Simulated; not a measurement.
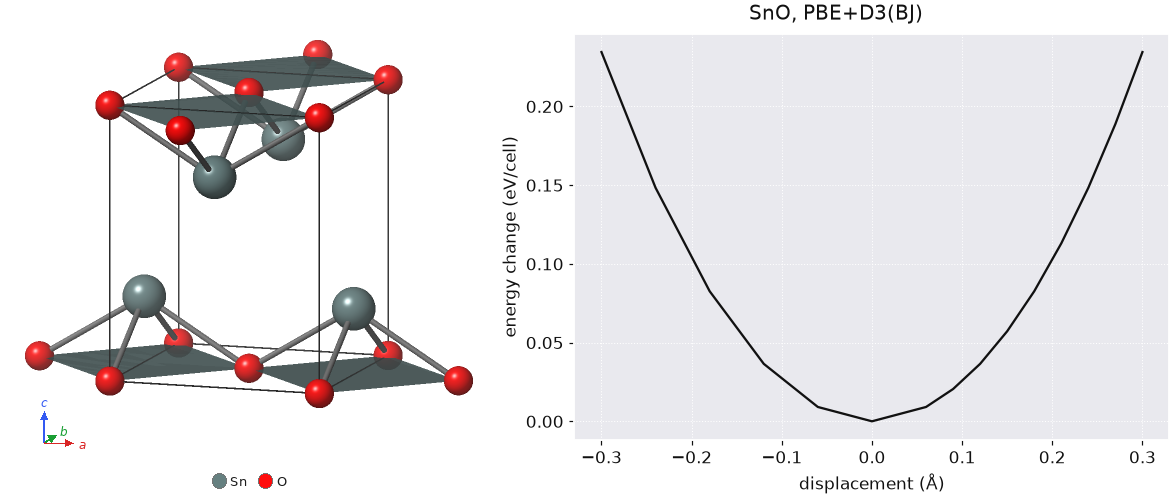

**Figure.** Energy change against displacement for SnO, space group P4/nmm (No. 129). The cell is drawn beside the plot.

The points at displacement −0.24, −0.12, 0.06, 0.18 and 0.3 follow from computed ones by symmetry.

The energy rises on both sides of the starting structure, which is therefore the lowest of these points. The energy change is 0.2345 eV/cell at displacement −0.30 Å and 0.2345 eV/cell at 0.30 Å; the lowest computed point is at displacement 0.00 Å (0.0000 eV/cell), in a single well. The harmonic force constant k (E = k x²/2 near the start) is 5.03 eV/Å².

Computed with an electronic-structure code: one atom of a crystal moved along a line, all else fixed, by plane-wave density functional theory with PAW datasets, free energies less that of the undisturbed cell; scalar-relativistic. Level: PBE with D3(BJ), no spin polarisation.

- wave cutoff: 420 eV
- k mesh: 12×12×10
- occupations: Gaussian
- smearing width: 0.15 eV
- k shift: (0, 0, 0) (mesh steps)
- start: as given
- moved atom: 1
- direction: (0.7071, −0.7071, 0) (Cartesian unit vector)

Starting cell:
```yaml
crystal:
  lattice:
    - [3.80200, 0.00000, 0.00000]
    - [0.00000, 3.80200, 0.00000]
    - [0.00000, 0.00000, 4.83600]
  atoms:
    - { symbol: Sn, position: [0.00000, 0.50000, 0.23850] }
    - { symbol: Sn, position: [0.50000, 0.00000, 0.76150] }
    - { symbol: O, position: [0.00000, 0.00000, 0.00000] }
    - { symbol: O, position: [0.50000, 0.50000, 0.00000] }
```

Note: reference crystal is not relaxed.

Time and hardware: 10 of the runs behind this (PBE+D3(BJ) single point; inputs of 4 atoms) needed 3.3 to 17 s of wall time each (median 12 s), on 2 threads of AMD EPYC 9R45 (Zen 5). Launch command: `dft run input.yaml --threads 2 --pin off --max-ram 5120MiB --backend cpu --events-out ev --progress --plain --runs-dir out`. The hosts were shared with other jobs. The program was a development build.
